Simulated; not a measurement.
```
Co O
1.0
     2.97524    0.00000    0.00000
     0.00000    2.97524    0.00000
     0.00000    0.00000    4.15754
Co O
2 2
Direct
  0.00000 0.00000 0.00000
  0.50000 0.50000 0.50000
  0.00000 0.00000 0.50000
  0.50000 0.50000 0.00000
```

Space group I4/mmm; computed pressure about −13 GPa in this cell; spin-polarised.

All numbers below come from an electronic-structure code, Kohn-Sham DFT of a periodic cell, LDA, built-in PAW.

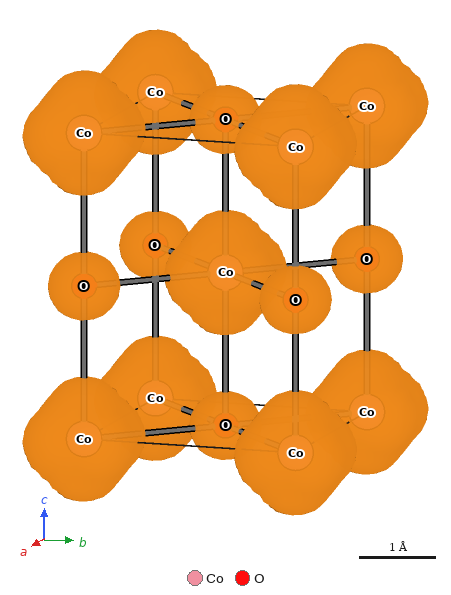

CoO. Isosurfaces of the spin density at +0.2 (orange) and −0.2 e/Å³ (purple), seen slightly off an axis. Sticks mark near contacts.

In a PAW calculation such maps are meaningful between the atoms, not at the nuclei.

> Describe the spin distribution.

The largest spin moments sit on Co: +2.2 μB (×2) in one cell of 4 atoms, with smaller moments on other sites: O (up to +0.28 μB): parallel main moments, as the calculation's own cell holds one site of this kind. The cell of the calculation (2 atoms) carries 2.6 μB of net spin moment. Only one sign reaches the isovalue.

Cost: the LDA single point behind this (2 atoms in its input) took 6.7 s of wall time on 2 threads of Arm Neoverse V1, with a peak memory of 0.36 GiB. The host was shared, so the time is rough. The program was a development build.
